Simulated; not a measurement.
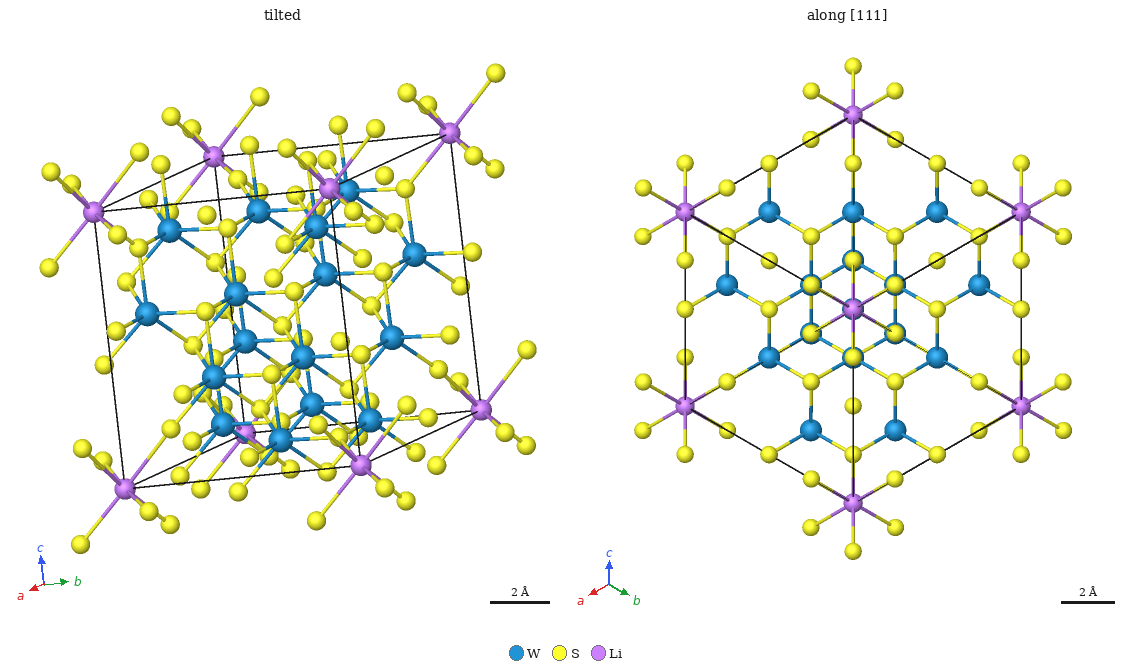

Figure: ball-and-stick view slightly off an axis and along [111]. The wireframe shows the simulation cell. Some neighbours outside the box are added. Cell: a = 10.491 Å, b = 10.491 Å, c = 10.491 Å, α = 74.85°, β = 74.85°, γ = 74.85°.

It has the composition LiW$_{16}$S$_{32}$. Atoms per cell: 49 (1 Li, 16 W, 32 S).

The cell started as a structure listed in the Materials Project, repeated into a supercell with a point defect put in. The atoms were relaxed in a fixed cell with DFT PBE, scalar-relativistic, plane waves, PAW.

Timing: a run of the PBE relaxation behind this (49 atoms in its input) took 85 s on 4 threads of Intel Xeon Platinum 8375C (Ice Lake), with a peak memory of 3.7 GiB. The host was shared with other jobs. The program was a development build.
